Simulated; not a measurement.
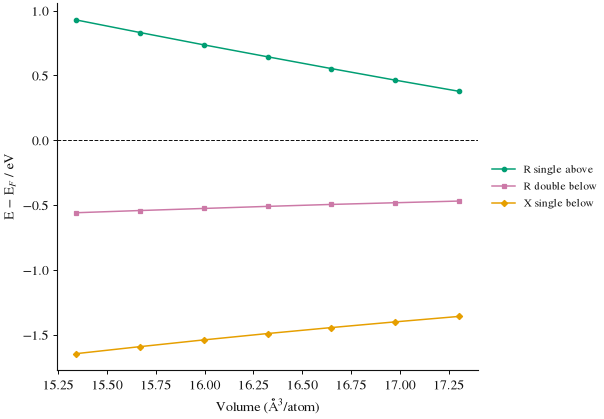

Levels at named k points against volume, from the Fermi level of each run. Each is named by its point, its degeneracy (spin aside) and its side of the Fermi level at the middle volume, where it is the nearest level on that side.

System: CsCl-type RhIn, space group Pm-3m, 2 atoms in the cell. The cell is scaled at fixed shape and fractional positions; at the middle volume, cubic a = 3.196 Å. Level of theory: r2SCAN, all-electron LAPW, no spin polarisation, no spin-orbit coupling, 8×8×8 k mesh, Fermi-Dirac smearing of 0.05 eV.

**How does each level move against the Fermi level from 15.34 Å³/atom to 17.30 Å³/atom?**

R single above goes from +0.93 to +0.38 eV, R double below goes from −0.56 to −0.47 eV and X single below goes from −1.65 to −1.36 eV.

```
       volume  R single above (eV)  R double below (eV)  X single below (eV)
15.34 Å³/atom                 0.93                −0.56                −1.65
15.67 Å³/atom                 0.83                −0.54                −1.59
16.00 Å³/atom                 0.73                −0.53                −1.54
16.32 Å³/atom                 0.64                −0.51                −1.49
16.65 Å³/atom                 0.55                −0.50                −1.45
16.98 Å³/atom                 0.46                −0.48                −1.40
17.30 Å³/atom                 0.38                −0.47                −1.36
```

Spin-orbit coupling is left out, which matters for In. The Fermi level is that of this mesh and smearing. The pressure runs from 14 to −8 GPa along the series.

Timing: 7 timed runs behind this (r2SCAN single point; inputs of 2 atoms) needed 15 to 21 s of wall time each (median 18 s), on one thread of Intel Xeon at 2.7 GHz. Launch command: `dft run input.yaml --threads 1 --pin off --max-ram 3072MiB --backend cpu --events-out ev --progress --plain --runs-dir out`. The hosts were shared, and the program was a development build.
